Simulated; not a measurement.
# Calculations on Al4Ga3N5 and related structures

## 1. Relaxation

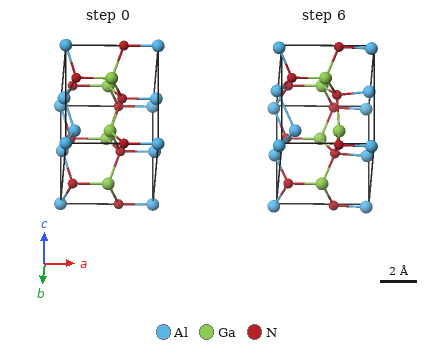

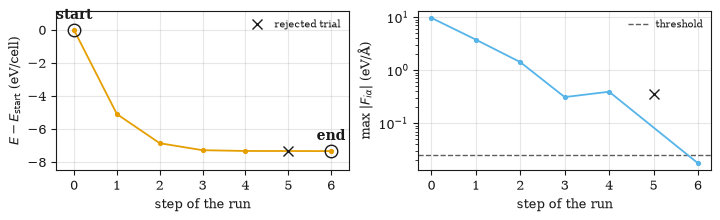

First and last geometry of a relaxation of a defect cell of composition Al₄Ga₃N₅, with the history of the run. Style: ball-and-stick. Shown: the cell of the calculation, from a free direction.

Case: Al on a N site (c), charge +0, atoms relaxed at the host's cell.

Method: DFT PBE, scalar-relativistic, plane waves, PAW. (plane-wave cutoff 420 eV; k-point mesh 2 × 2 × 2; occupations gaussian; smearing width 0.01 eV; no spin polarisation; atoms relaxed in a fixed cell; force threshold 0.025 eV/Å; at most 45 steps)

> Did the run converge, and what did it change?

It converged. A Ga atom moves most: 0.73 Å along +a. By element the largest moves are Ga 0.73 Å, Al 0.43 Å, N 0.21 Å. The cell doesn't change. Near-neighbour distances that change, for instance: Al–Al 1.920 → 2.444 Å, Al–Ga 1.983 → 2.444 Å, Ga–N 1.983 → 1.881 Å, Al–N 1.920 → 1.822 Å. Among the angles between lasting bonds that change: Al–N–Ga 110.2° → 92.9°, Al–Al–N 111.4° → 95.5°, N–Ga–N 108.8° → 119.7°. Over 5 accepted moves (6 points after the start) the energy falls by 7.325 eV per cell of the calculation. Largest force component: 9.7 eV/Å at the start, 0.018 eV/Å at the end. The line search rejected the trial step at point 5 of the run, counted from 0.

Limits of the set-up: the k-point mesh may be coarse for a cell with partly filled bands; the periodic images lie only 5.1 Å apart, so the values are limited by the cell's size.

## 2. Relaxation

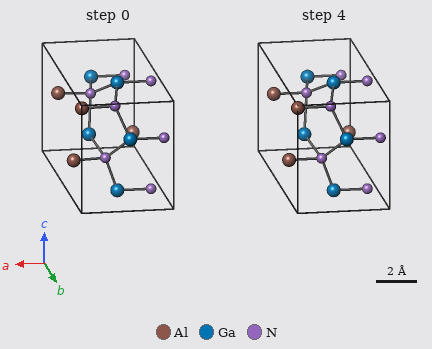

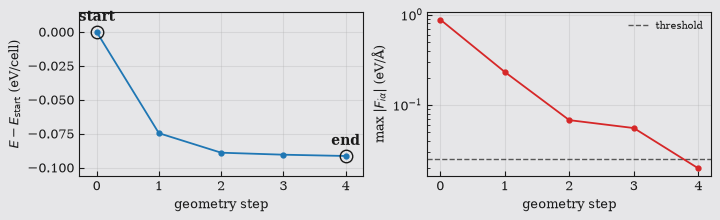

First and last geometry of a relaxation of a defect cell of composition Al4Ga3N5 (cell charge −2), with the history of the run. Style: ball-and-stick. Shown: the cell of the calculation, from a free direction.

Case: Al on a N site (c), charge -2, atoms relaxed at the host's cell.

Method: DFT PBE, scalar-relativistic, plane waves, PAW. Set-up: plane-wave cutoff 420 eV; k-point mesh 2 × 2 × 2; occupations gaussian; smearing width 0.01 eV; no spin polarisation; atoms relaxed in a fixed cell; force threshold 0.025 eV/Å; at most 45 steps.

> What do the curves and the structures tell?

It converged. The largest moves, 0.046 Å, are those of Al atoms. By element the largest moves are Al 0.046 Å, N 0.037 Å, Ga 0.036 Å. The lattice vectors keep their values. Some distances before and after: Al–Al 2.384 → 2.336 Å, Ga–N 2.078 → 2.117 Å, Al–N 1.814 → 1.827 Å, Ga–N 1.885 → 1.881 Å. Bond angles that change, for instance: Al–N–Ga 90.7° → 87.2°, Al–Al–N 111.2° → 113.7°, N–Al–N 113.2° → 111.1°. The energy falls by 91.4 meV per cell of the calculation in 4 geometry steps. Largest force component: 0.88 eV/Å at the start, 0.02 eV/Å at the end. The run took 8.4 s on 4 threads of Intel(R) Xeon(R) Processor @ 2.50GHz (Skylake/Cascade Lake), with other jobs on the host, peak memory 0.48 GiB.

Limits of the set-up: the periodic images lie only 5.1 Å apart, so the values are limited by the cell's size; the cell is charged, on a uniform background, and energies carry no finite-size correction.

## 3. Scan

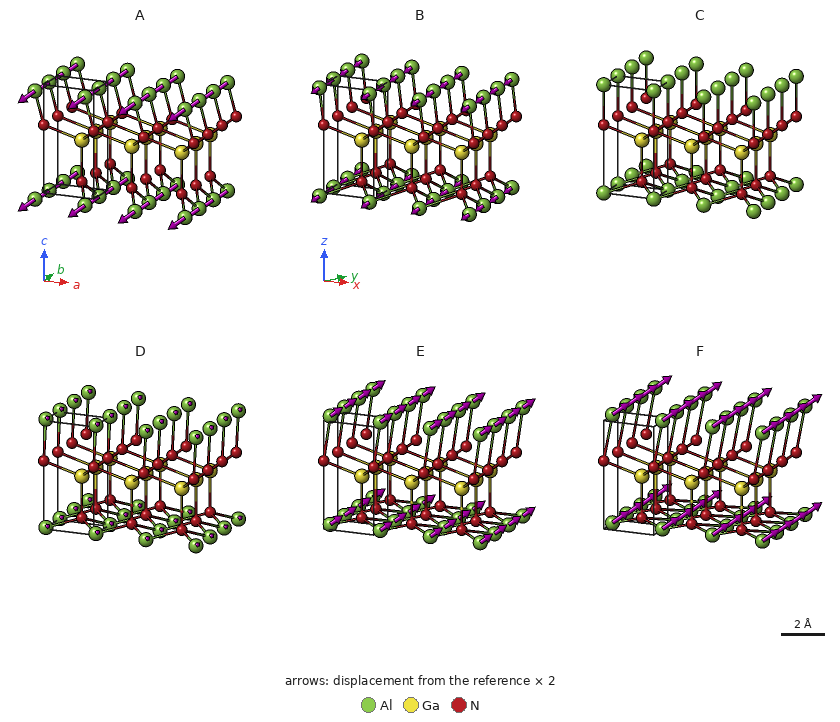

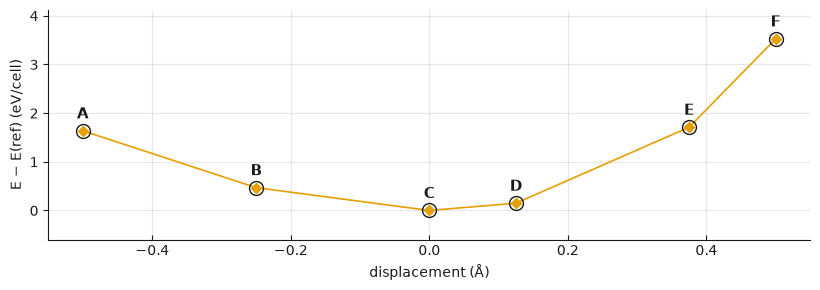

A scan of solid AlGaN₂ (P3m1): the whole Al sublattice is shifted rigidly, along Cartesian [1 1 1], all else fixed. The lettered frames are marked on the plot. The picture is a ball-and-stick view of the cell of the calculation, repeated 3 × 3 × 1 with one cell outlined, seen slightly off an axis. Purple arrows: displacements from the reference.

Method: DFT r2SCAN, scalar-relativistic, plane waves, PAW. Settings: plane-wave cutoff 500 eV; k-point mesh 12 × 12 × 6; occupations gaussian; smearing width 0.05 eV; no spin polarisation. Energies (free energies at the smearing named) are counted from the cell as listed in its source, which wasn't relaxed.

> Describe the profile.

Of the computed points the lowest is at the displacement 0.00 Å, 0.00 eV/cell. The end points stand at 1.64 eV/cell (−0.50 Å) and 3.53 eV/cell (0.50 Å). The well is lopsided: at ±0.500 Å the energy is 2.2 times higher on the positive side. At the highest point the shortest interatomic distance is 1.45 Å, against 1.89 Å in the reference. The distortion takes the space group from P3m1 to P1.
